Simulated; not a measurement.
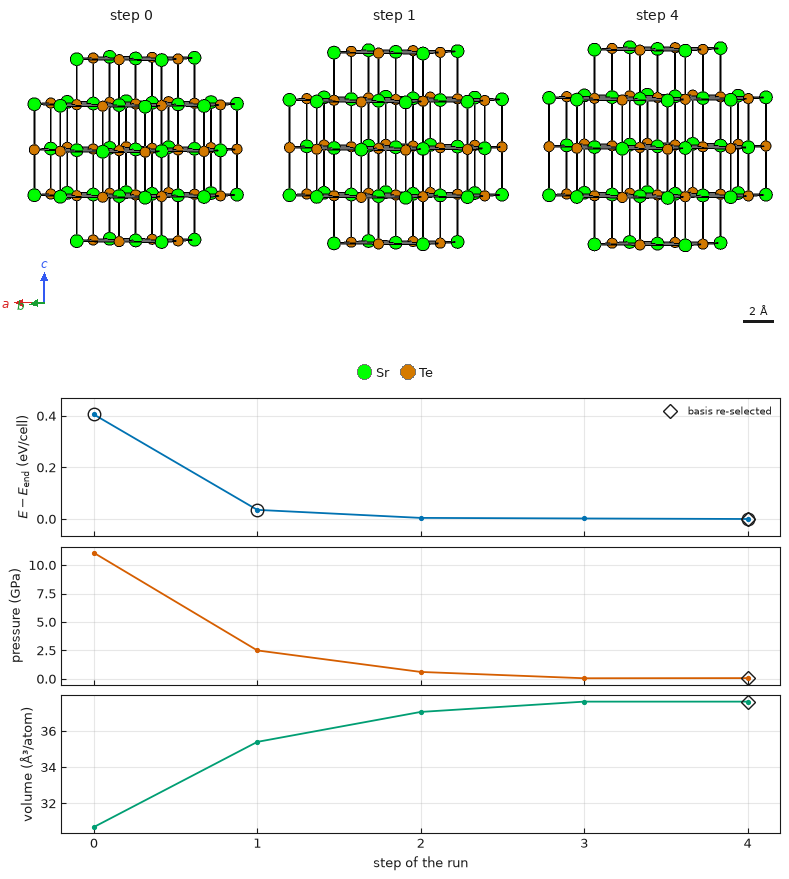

Frames of a relaxation of a crystal of SrTe (a generated structure, set up in Fm-3m) (coarse preliminary run), marked on the history of the run. The picture is a ball-and-stick view of the conventional cell (4 times the calculation's cell), seen from a free direction. Lengths and directions refer to the drawn axes.

Case: Sb → Te, Y → Sr on all its sites, cell and atoms relaxed.

Method: DFT r2SCAN, scalar-relativistic, plane waves, PAW.

The input:
```yaml
crystal:
  lattice:
    - [0.0, 3.1308791888, 3.1308791888]
    - [3.1308791888, 0.0, 3.1308791888]
    - [3.1308791888, 3.1308791888, 0.0]
  atoms:
    - { symbol: Sr, position: [0.5, 0.5, 0.5] }
    - { symbol: Te, position: [0.0, 0.0, 0.0] }
basis:
  ecutwfc: 500
kpoints:
  mp_grid: { grid: [6, 6, 6] }
hamiltonian:
  xc: r2scan
scf:
  occupations: { method: gaussian, width: 0.1 }
output:
  forces: true
  stress: true
  eigenvalues: true
relax:
  adjacent_minimum: "off"
  f_tol: 0.05
  max_steps: 60
  cell: { stress_tol: 0.5 }
```

Command:
```bash
dft run input.yaml --threads 1 --pin off --max-ram 2560MiB --backend cpu --events-out ev --progress --plain --runs-dir out
```

**What happens along the run?**

The atoms keep their places relative to the cell (all moves are under 0.005 Å). The volume changes by +22.6 %, with a = b = c 6.262 → 6.702 Å (+7.0 %). Near-neighbour distances that change, for instance: Sr1–Te2 3.131 → 3.351 Å. The space group stays Fm-3m (No. 225). The energy falls by 0.406 eV per cell of the calculation in 3 accepted moves (4 points after the start). All forces vanish by symmetry, so only the cell relaxes. The pressure goes from 11.08 to 0.07 GPa. The SCF was repeated once at an unchanged geometry on a basis and grid sized afresh for the cell, which shifted the energy by 2.0 meV per cell of the calculation at most. Energy changes below include the shifts from bases selected anew. From step 0 to 1: volume +15.3 %, energy −0.370 eV per cell of the calculation. From step 1 to 4: volume +6.3 %, energy −35.4 meV per cell of the calculation.

The r2SCAN cell relaxation behind this (2 atoms in its input) took 15 s of wall time on one thread of Arm Neoverse V2, with a peak memory of 0.52 GiB. The host was shared, so the time is rough. The program was a development build.
